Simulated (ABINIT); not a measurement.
# LaBi (Fm-3m) in ABINIT: reference runs

Aim: a first look at LaBi with PBE, on the cell as given and on a disturbed one.

All numbers are computed with ABINIT 10.8.3 (patched build); they aren't measurements. Logs are shortened: lines on timing, memory, paths and dates and some standing lists are left out, and cuts for length are marked. The log counts tension as positive stress, the text compression.

## 1. Starting point

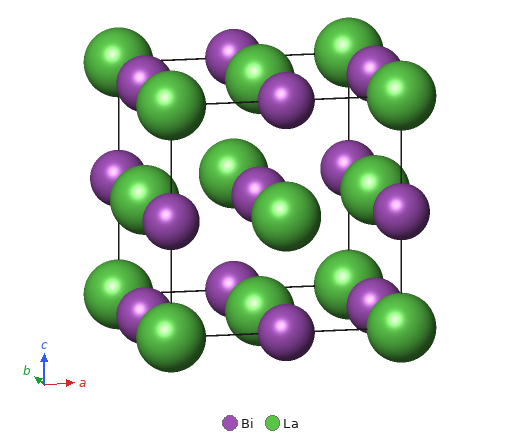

The structure, seen slightly off an axis (bismuth purple, lanthanum green).

## 2. Single point, PBE

run.abi

```
# Pseudopotentials
pp_dirpath "./"
pseudos "Bi.GGA_PBE-JTH.xml, La.GGA_PBE-JTH.xml"

# Structure
structure "poscar:POSCAR"
natom 2

# Plane-wave basis
ecut 22.0
pawecutdg 44.0

# k points
kptopt 1
ngkpt 7 7 7
nshiftk 1
shiftk 0.0 0.0 0.0

# Exchange and correlation
ixc 11

# Bands and occupations
nband 20
occopt 3
tsmear 0.05 eV

# SCF cycle
nstep 100
tolvrs 1.0e-9

# Output
iomode 3
prtwf 0
prtden 0
prteig 0
prtebands 0
enunit 2
```

POSCAR

```
LaBi
1.0
    0.0000000000      3.2825000000      3.2825000000
    3.2825000000      0.0000000000      3.2825000000
    3.2825000000      3.2825000000      0.0000000000
Bi La
1 1
Direct
    0.5000000000      0.5000000000      0.5000000000  Bi
    0.0000000000      0.0000000000      0.0000000000  La
```

Potentials or basis: JTH PAW PBE v2.0.

The run is started by

```sh
$ abinit run.abi > log 2>&1
```

run.abo:

```text
.Version 10.8.3 of ABINIT
 Symmetries : space group Fm -3 m (#225); Bravais cF (face-center cubic)
================================================================================
 Values of the parameters that define the memory need of the present run
     intxc =       0    ionmov =       0      iscf =      17    lmnmax =      32
     lnmax =       8     mgfft =      40  mpssoang =       4    mqgrid =    3001
     natom =       2  nloc_mem =       2    nspden =       1   nspinor =       1
    nsppol =       1      nsym =      48    n1xccc =       1    ntypat =       2
    occopt =       3   xclevel =       2
       mpw =        2365          nfft =       64000          nkpt =          20
 PAW method is used; the additional fine FFT grid is defined by:
   mgfftf=        54    nfftf =    157464
================================================================================
================================================================================

--------------------------------------------------------------------------------
------------- Echo of variables that govern the present computation ------------
--------------------------------------------------------------------------------
 -outvars: echo values of preprocessed input variables --------
            acell      1.0000000000E+00  1.0000000000E+00  1.0000000000E+00 Bohr
              amu      2.08980370E+02  1.38905500E+02
             ecut      2.20000000E+01 Hartree
           enunit           2
              ixc          11
         kptrlatt        7    0    0      0    7    0      0    0    7
          kptrlen      6.14068246E+01
            natom           2
            nband          20
            ngfft          40      40      40
          ngfftdg          54      54      54
             nkpt          20
            nstep         100
             nsym          48
           ntypat           2
           occopt           3
        pawecutdg      4.40000000E+01 Hartree
         pawxcdev           0
           prtden           0
        prtebands           0
           prteig           0
            prtwf           0
            rprim      0.0000000000E+00  6.2030260083E+00  6.2030260083E+00
                       6.2030260083E+00  0.0000000000E+00  6.2030260083E+00
                       6.2030260083E+00  6.2030260083E+00  0.0000000000E+00
          spgroup         225
           tolvrs      1.00000000E-09
           tsmear      1.83746611E-03 Hartree
            typat      1  2
           useylm           1
           xangst      3.2825000000E+00  3.2825000000E+00  3.2825000000E+00
                       0.0000000000E+00  0.0000000000E+00  0.0000000000E+00
            xcart      6.2030260083E+00  6.2030260083E+00  6.2030260083E+00
                       0.0000000000E+00  0.0000000000E+00  0.0000000000E+00
             xred      5.0000000000E-01  5.0000000000E-01  5.0000000000E-01
                       0.0000000000E+00  0.0000000000E+00  0.0000000000E+00
            znucl       83.00000   57.00000

[... 145 lines left out ...]
    1     -0.00000000000000    -0.00000000000000    -0.00000000000000
    2     -0.00000000000000    -0.00000000000000    -0.00000000000000
 frms,max,avg= 0.0000000E+00 0.0000000E+00   0.000E+00  0.000E+00  0.000E+00 e/A
 length scales=  1.000000000000  1.000000000000  1.000000000000 bohr
              =  0.529177210544  0.529177210544  0.529177210544 angstroms
 Fermi (or HOMO) energy (hartree) =   0.18402   Average Vxc (hartree)=  -0.34681
 Eigenvalues (hartree) for nkpt=  20  k points:
 kpt#   1, nband= 20, wtk=  0.00292, kpt=  0.0000  0.0000  0.0000 (reduced coord)
  -1.01744   -0.61160   -0.61160   -0.60977   -0.60977   -0.60977   -0.41585   -0.41585
  -0.41585   -0.19951    0.19531    0.19531    0.19531    0.23083    0.23083    0.23083
   0.25208    0.25966    0.25966    0.26631
      occupation numbers for kpt#   1
   2.00000    2.00000    2.00000    2.00000    2.00000    2.00000    2.00000    2.00000
   2.00000    2.00000    0.00428    0.00428    0.00428    0.00000    0.00000    0.00000
   0.00000    0.00000    0.00000    0.00000
 prteigrs : prtvol=0 or 1, do not print more k-points.

 Fermi (or HOMO) energy (eV) =   5.00733   Average Vxc (eV)=  -9.43731
 Eigenvalues (   eV  ) for nkpt=  20  k points:
 kpt#   1, nband= 20, wtk=  0.00292, kpt=  0.0000  0.0000  0.0000 (reduced coord)
 -27.68591  -16.64240  -16.64240  -16.59263  -16.59263  -16.59263  -11.31586  -11.31586
 -11.31586   -5.42889    5.31458    5.31458    5.31458    6.28126    6.28126    6.28126
   6.85956    7.06584    7.06584    7.24655
 prteigrs : prtvol=0 or 1, do not print more k-points.

--- !EnergyTerms
iteration_state     : {dtset: 1, }
comment             : Components of total free energy in Hartree
kinetic             :  1.45259211002215E+01
hartree             :  2.47737944276803E+01
xc                  : -1.30856206232017E+01
Ewald energy        : -7.84284205419107E+01
psp_core            :  4.98449114663307E+00
local_psp           : -7.82347460021871E+01
PAW spherical_terms :  2.12265137357286E+01
internal            : -1.04238066757036E+02
'-kT*entropy'       : -9.64127217731042E-05
total_energy        : -1.04238163169758E+02
total_energy_eV     : -2.83646491958387E+03
...

--- !EnergyTermsDC
iteration_state     : {dtset: 1, }
comment             : '"Double-counting" decomposition of free energy'
band_energy         : -1.02291457173149E+01
Ewald energy        : -7.84284205419107E+01
psp_core            :  4.98449114663307E+00
xc_dc               : -2.64615240078452E+01
PAW spherical_terms :  5.89652401710372E+00
internal            : -1.04238075103334E+02
'-kT*entropy'       : -9.64127217731042E-05
total_energy_dc     : -1.04238171516056E+02
total_energy_dc_eV  : -2.83646514669821E+03
...

--- !EnergyTermsWithPAWCore
iteration_state     : {dtset: 1, }
comment             : 'Components of total free energy, including PAW core contributions'
Total energy        : -3.00244528519080E+04
Total energy DC     : -3.00244528602543E+04
Total energy (eV)   : -8.17006983377515E+05
Total energy DC (eV): -8.17006983604629E+05
...

 Cartesian components of stress tensor (hartree/bohr^3)
  sigma(1 1)= -7.87766469E-05  sigma(3 2)=  0.00000000E+00
  sigma(2 2)= -7.87766469E-05  sigma(3 1)=  0.00000000E+00
  sigma(3 3)= -7.87766469E-05  sigma(2 1)=  0.00000000E+00

-Cartesian components of stress tensor (GPa)         [Pressure=  2.3177E+00 GPa]
- sigma(1 1)= -2.31768897E+00  sigma(3 2)=  0.00000000E+00
- sigma(2 2)= -2.31768897E+00  sigma(3 1)=  0.00000000E+00
- sigma(3 3)= -2.31768897E+00  sigma(2 1)=  0.00000000E+00

== END DATASET(S) ==============================================================
================================================================================

 -outvars: echo values of variables after computation  --------
            acell      1.0000000000E+00  1.0000000000E+00  1.0000000000E+00 Bohr
           etotal     -1.0423817152E+02
            fcart     -0.0000000000E+00 -0.0000000000E+00 -0.0000000000E+00
                      -0.0000000000E+00 -0.0000000000E+00 -0.0000000000E+00
            rprim      0.0000000000E+00  6.2030260083E+00  6.2030260083E+00
                       6.2030260083E+00  0.0000000000E+00  6.2030260083E+00
                       6.2030260083E+00  6.2030260083E+00  0.0000000000E+00
           strten     -7.8776646881E-05 -7.8776646881E-05 -7.8776646881E-05
                       0.0000000000E+00  0.0000000000E+00  0.0000000000E+00
           xangst      3.2825000000E+00  3.2825000000E+00  3.2825000000E+00
                       0.0000000000E+00  0.0000000000E+00  0.0000000000E+00
             xred      5.0000000000E-01  5.0000000000E-01  5.0000000000E-01
                       0.0000000000E+00  0.0000000000E+00  0.0000000000E+00
 Calculation completed.
```

Run time: 54 s. Hardware: 1 thread of Arm Neoverse V1, shared host; peak memory 0.18 GiB.

Results:

```
Free energy                                           : -2836.4651 eV
Pressure                                              : 2.3 GPa
Band gap on the k mesh                                : none (metal or under the smearing width)
Valence electrons inside the program's atomic spheres : Bi 12.34; La 7.88
```

Levels at points of the mesh, in eV from the Fermi level:
| k point | band 9 | band 10 | band 11 | band 12 | band 13 | band 14 | band 15 | band 16 | band 17 | band 18 |
| --- | --- | --- | --- | --- | --- | --- | --- | --- | --- | --- |
| (0.00, 0.00, 0.00) | -16.32 | -10.44 | 0.31 | 0.31 | 0.31 | 1.27 | 1.27 | 1.27 | 1.85 | 2.06 |

Caveat: spin-orbit coupling is left out, which moves the levels of the heavy elements.

## 3. Single point, PBE

run.py

```python
import json, os
import numpy as np
from ase.units import GPa
from ase.calculators.abinit import Abinit, AbinitProfile
from ase.io import read

atoms = read('LaBi.xyz')

profile = AbinitProfile(command='abinit', pp_paths=[os.path.abspath('pseudos')])
params = dict(
    pps='pawxml', xc='PBE',
    ecut=598.6505,
    pawecutdg=1197.301,
    kptopt=1,
    ngkpt=[7, 7, 7],
    nshiftk=1,
    shiftk=[0.0, 0.0, 0.0],
    ixc=11,
    nband=20,
    occopt=3,
    tsmear=0.05,
    nstep=100,
    tolvrs=1e-09,
    prtwf=0,
    prtden=0,
)

atoms.calc = Abinit(profile=profile, directory='run', **params)
energy = atoms.get_potential_energy()
forces = atoms.get_forces()
stress = atoms.get_stress()
print(f'energy {energy:.6f} eV')
print('forces (eV/A)')
print(np.round(forces, 5))
print('stress (GPa, Voigt, tension positive)', np.round(stress / GPa, 4))
json.dump(dict(energy=energy, forces=forces.tolist(), stress=stress.tolist(), cell=atoms.cell.tolist(), frac=atoms.get_scaled_positions(wrap=False).tolist()), open('results.json', 'w'))
```

LaBi.xyz

```xyz
2
Lattice="0.0000000000 3.2825000000 3.2825000000 3.2825000000 0.0000000000 3.2825000000 3.2825000000 3.2825000000 0.0000000000" Properties=species:S:1:pos:R:3 pbc="T T T"
Bi     3.2825000000      3.2825000000      3.2825000000
La     0.0000000000      0.0000000000      0.0000000000
```

Potentials or basis: JTH PAW PBE v2.0.

The run is started by

```sh
$ python run.py
```

Wall time 58 s (1 thread of Arm Neoverse V1, shared host); peak memory 0.17 GiB.

The run converged. Its results:

| Quantity | Value |
| --- | --- |
| Free energy | -2836.4651 eV |
| Pressure | 2.3 GPa |
| Band gap on the k mesh | none (metal or under the smearing width) |
| Valence electrons inside the program's atomic spheres | Bi 12.34; La 7.88 |

Levels at points of the mesh, in eV from the Fermi level:
| k point | band 11 | band 12 | band 13 | band 14 | band 15 | band 16 |
| --- | --- | --- | --- | --- | --- | --- |
| (0.00, 0.00, 0.00) | 0.31 | 0.31 | 0.31 | 1.27 | 1.27 | 1.27 |

Caveat: spin-orbit coupling is left out, which moves the levels of the heavy elements.

## 4. Single point, PBE (atoms moved at random, drawn with an rms of 0.05 Å)

run.abi, as its differences from that of step 2:

```diff
@@ -5,4 +5,17 @@
 # Structure
-structure "poscar:POSCAR"
+acell 3*1.0 Angstrom
+rprim
+     0.0000000000     3.2825000000     3.2825000000
+     3.2825000000     0.0000000000     3.2825000000
+     3.2825000000     3.2825000000     0.0000000000
+ntypat 2
+znucl 83 57
 natom 2
+typat 1 2
+xred
+     0.4988920000     0.5042860000     0.4786350000
+     0.0043790000     0.0042760000    -0.0034590000
+chkprim 0
+chksymtnons 0
+tolsym 1.0e-6
 
@@ -24,3 +37,3 @@
 occopt 3
-tsmear 0.05 eV
+tsmear 0.00183747
```

Potentials or basis: JTH PAW PBE v2.0.

The run is started by

```sh
$ abinit run.abi > log 2>&1
```

run.abo:

```text
.Version 10.8.3 of ABINIT
 Symmetries : space group P1 (#  1); Bravais aP (primitive triclinic)
================================================================================
 Values of the parameters that define the memory need of the present run
     intxc =       0    ionmov =       0      iscf =      17    lmnmax =      32
     lnmax =       8     mgfft =      40  mpssoang =       4    mqgrid =    3001
     natom =       2  nloc_mem =       2    nspden =       1   nspinor =       1
    nsppol =       1      nsym =       1    n1xccc =       1    ntypat =       2
    occopt =       3   xclevel =       2
       mpw =        2365          nfft =       64000          nkpt =         172
 PAW method is used; the additional fine FFT grid is defined by:
   mgfftf=        54    nfftf =    157464
================================================================================
================================================================================

--------------------------------------------------------------------------------
[... 264 lines left out ...]
- sigma(2 2)= -2.61068191E+00  sigma(3 1)=  2.68047695E-02
- sigma(3 3)= -2.28182359E+00  sigma(2 1)=  1.17813932E-01

== END DATASET(S) ==============================================================
================================================================================

 -outvars: echo values of variables after computation  --------
            acell      1.8897261259E+00  1.8897261259E+00  1.8897261259E+00 Bohr
           etotal     -1.0423749716E+02
            fcart      4.3008591244E-03  5.6437435090E-03  1.3323418361E-03
                      -4.3008591244E-03 -5.6437435090E-03 -1.3323418361E-03
            rprim      0.0000000000E+00  3.2825000000E+00  3.2825000000E+00
                       3.2825000000E+00  0.0000000000E+00  3.2825000000E+00
                       3.2825000000E+00  3.2825000000E+00  0.0000000000E+00
           strten     -8.3766750146E-05 -8.8735274402E-05 -7.7557607560E-05
                       1.2162595987E-06  9.1107559656E-07  4.0044141584E-06
           xangst      3.2264381825E+00  3.2087323775E+00  3.2929317850E+00
                       2.6818025000E-03  3.0199000000E-03  2.8410037500E-02
             xred      4.9889200000E-01  5.0428600000E-01  4.7863500000E-01
                       4.3790000000E-03  4.2760000000E-03 -3.4590000000E-03
 Calculation completed.
```

It took 7.8 min on 1 thread of Arm Neoverse V1, shared host; peak memory 0.46 GiB.

Results:

- Free energy: -2836.4468 eV
- Pressure: 2.5 GPa
- Largest force: 0.371 eV/Å
- Band gap on the k mesh: none (metal or under the smearing width)
- Valence electrons inside the program's atomic spheres: Bi 12.34; La 7.89

Forces in eV/Å, atoms in the order of the input:
```
Bi   0.221  0.290  0.069
La  -0.221 -0.290 -0.069
```

Caveat: spin-orbit coupling is left out, which moves the levels of the heavy elements.
